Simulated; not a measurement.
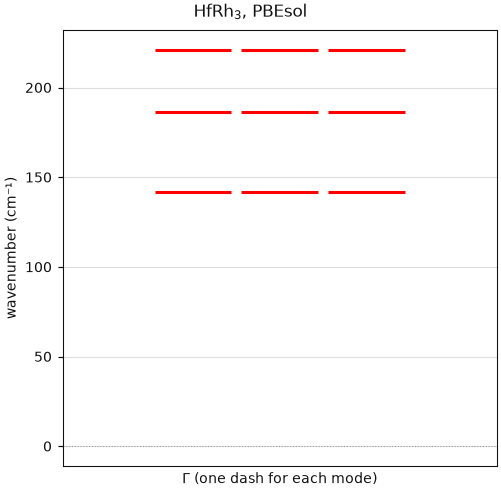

Plotted: zone-centre optical phonon frequencies (the three acoustic modes are left out) for HfRh₃, space group Pm-3m (No. 221).

Starting cell:
```xyz
4
Lattice="3.8713 0.0000 0.0000 0.0000 3.8713 0.0000 0.0000 0.0000 3.8713" Properties=species:S:1:pos:R:3 pbc="T T T"
Hf    0.0000    0.0000    0.0000
Rh    0.0000    1.9357    1.9357
Rh    1.9357    0.0000    1.9357
Rh    1.9357    1.9357    0.0000
```

Calculation: harmonic phonon frequencies at the zone centre with atoms at rest in the given cell, without the long-range term of polar modes, the three translations left out, imaginary frequencies are negative; plane waves with PAW datasets, Γ-centred k mesh. Level: PBEsol, no spin polarisation.

wave cutoff 420 eV; k mesh 12×12×12; occupations Fermi–Dirac; smearing width 0.15 eV; volume relative to the relaxed cell 0.98; phonon method linear response.

This calculation gives: highest mode 220.9 cm⁻¹ and lowest optical mode 141.5 cm⁻¹.

Now the cell is expanded by 4.1 % in volume, to 15.10 Å³/atom. How do these quantities change?

The highest mode falls from 220.9 to 198.7 cm⁻¹ (−10 %) and the lowest optical mode falls from 141.5 to 128.4 cm⁻¹ (−9.3 %). The shift of the highest mode amounts to a Grüneisen parameter of 2.65.

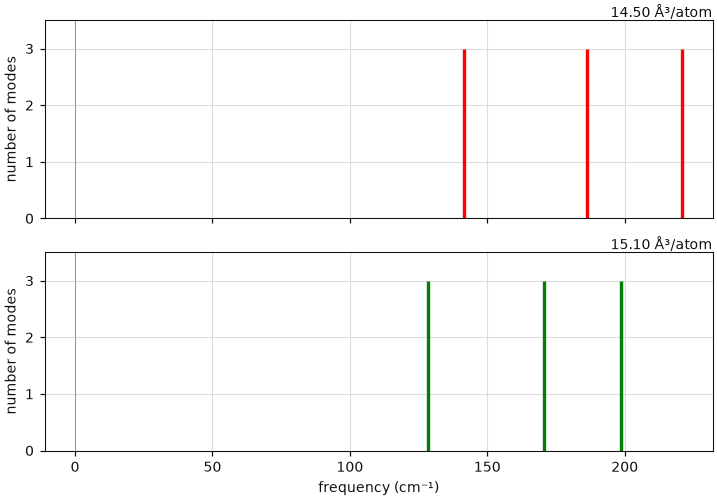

The two results together.

For both, limits of the calculation: metal sensitive to the k mesh.

Of two timed runs behind this (PBEsol phonon), the shorter needed 14 min of wall time and the longer 16 min, on one thread of Arm Neoverse V1. Launch command: `dft run input.yaml --threads 1 --pin off --max-ram 3072MiB --backend cpu --events-out ev --progress --plain --runs-dir out`. The hosts were shared, so the times are rough. The program was a development build.
